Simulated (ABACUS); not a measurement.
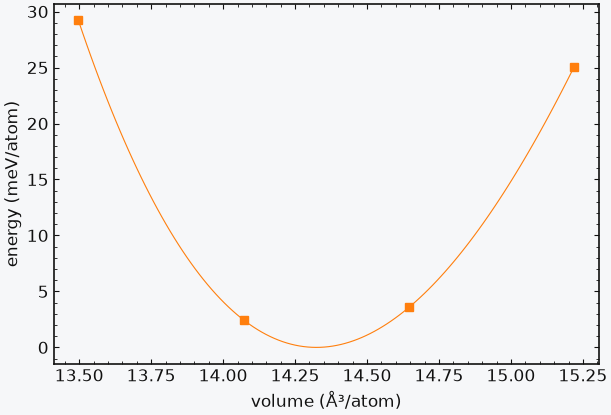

The plot gives the computed energy against volume.

Method: DFT in plane waves or numerical atomic orbitals with pseudopotentials, no spin polarisation; energies at scaled volumes of the given cell, shape and fractions fixed, counted from the fit's minimum, third-order Birch-Murnaghan fit (ABACUS 3.10.1). Level: r2SCAN.

Q: For which of these solids was it computed?
A. CaSe, Fm-3m (No. 225)
B. ZrPbO₃, Amm2 (No. 38)
C. ZnO, P6_3mc (No. 186)

A: B, ZrPbO₃: energy from 2.45 meV/atom to 29.22 meV/atom, V0 14.32 Å³/atom, B0 168 GPa. The others give: CaSe, energy from 0.04 meV/atom to 28.85 meV/atom, V0 26.26 Å³/atom, B0 51.6 GPa; ZnO, energy from 1.57 meV/atom to 19.94 meV/atom, V0 11.86 Å³/atom, B0 149 GPa.

For ZnO, limits of the calculation: the atomic fractions, and in a volume scan the shape, are frozen while scaling, which makes layered, chain and framework solids too stiff.

For ZrPbO₃, limits of the calculation: spin-orbit coupling left out, heavy elements; the atomic fractions, and in a volume scan the shape, are frozen while scaling, which makes layered, chain and framework solids too stiff.

Time and hardware: 14 of the runs behind this (r2SCAN equation of state; inputs of 2 to 5 atoms) took 15 s to 3.7 min of wall time each (median 60 s), on 4 MPI ranks of various AMD EPYC and Intel Xeon processors. Launch command of the longest: `OMP_NUM_THREADS=1 mpirun -np 4 abacus > log`. The hosts were shared with other jobs, which can slow a run.
